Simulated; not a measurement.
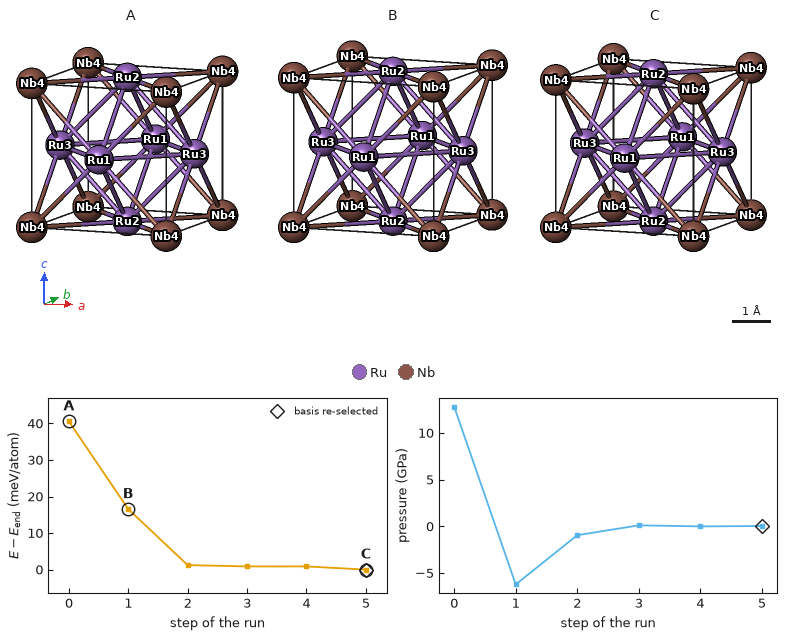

Frames of a relaxation of crystalline NbRu$_{3}$ (set up in Pm-3m), marked on the history of the run. Style: ball-and-stick. Shown: the cell of the calculation, slightly off an axis.

The run lets cell and atoms move.

Computed with Kohn-Sham DFT of a periodic cell, r2SCAN, DFT+U, built-in PAW.

The input:
```yaml
crystal:
  lattice:
    - [3.88511099, 0.0, 0.0]
    - [0.0, 3.88511099, 0.0]
    - [0.0, 0.0, 3.88511099]
  atoms:
    - { symbol: Ru, position: [0.5, 0.0, 0.5] }
    - { symbol: Ru, position: [0.5, 0.5, 0.0] }
    - { symbol: Ru, position: [0.0, 0.5, 0.5] }
    - { symbol: Nb, position: [0.0, 0.0, 0.0] }
hamiltonian:
  xc: r2scan
  pseudopotentials: { kind: paw }
  hubbard:
    sites:
      - { species: Nb, l: d, u_eff: 8.0 }
      - { species: Ru, l: d, u_eff: 8.0 }
kpoints:
  mp_grid: { grid: [5, 5, 5] }
scf:
  occupations: { method: fermi_dirac, width: 0.05 }
output:
  forces: true
  stress: true
  eigenvalues: true
relax:
  f_tol: 0.01
  max_steps: 40
  cell: { stress_tol: 0.05 }
```

Launched with:
```bash
dft run input.yaml --threads 2 --pin off --max-ram 5632MiB --backend cpu --events-out ev --progress --plain --runs-dir out
```

**What happens along the run?**

Over 4 accepted moves (5 points after the start) the energy falls by 40.5 meV per atom. All forces vanish by symmetry, so only the cell relaxes. The pressure goes from 12.82 to 0.04 GPa. At 1 point the geometry stayed and the basis and grid were re-selected for the new cell (energy shift of 0.9 meV per atom at most each time). The atoms keep their places relative to the cell (all moves are under 0.005 Å). The drawn cell changes as follows: a = b = c 3.885 → 3.979 Å (+2.4 %); the volume changes by +7.4 %. Among the contacts that change: Ru1–Nb4 2.747 → 2.813 Å, Ru1–Ru2 2.747 → 2.813 Å. The space group stays Pm-3m (No. 221). The run took 15 s on 2 threads of Arm Neoverse V1 (shared host), peak memory 0.47 GiB. Energy changes below include the shifts from bases selected anew. From step 0 to 1: volume +12.4 %, energy −24.0 meV per atom. From step 1 to 5: volume −4.5 %, energy −16.5 meV per atom.

```csv
step,"E − E(0), meV/atom","pressure, GPa","volume, Å³/atom",note
0,0.00,12.82,14.661,
1,-24.01,-6.21,16.485,
2,-39.30,-0.94,15.842,
3,-39.66,0.11,15.732,
4,-39.66,0.00,15.744,
5,-40.53,0.04,15.744,"same geometry, new basis"
```
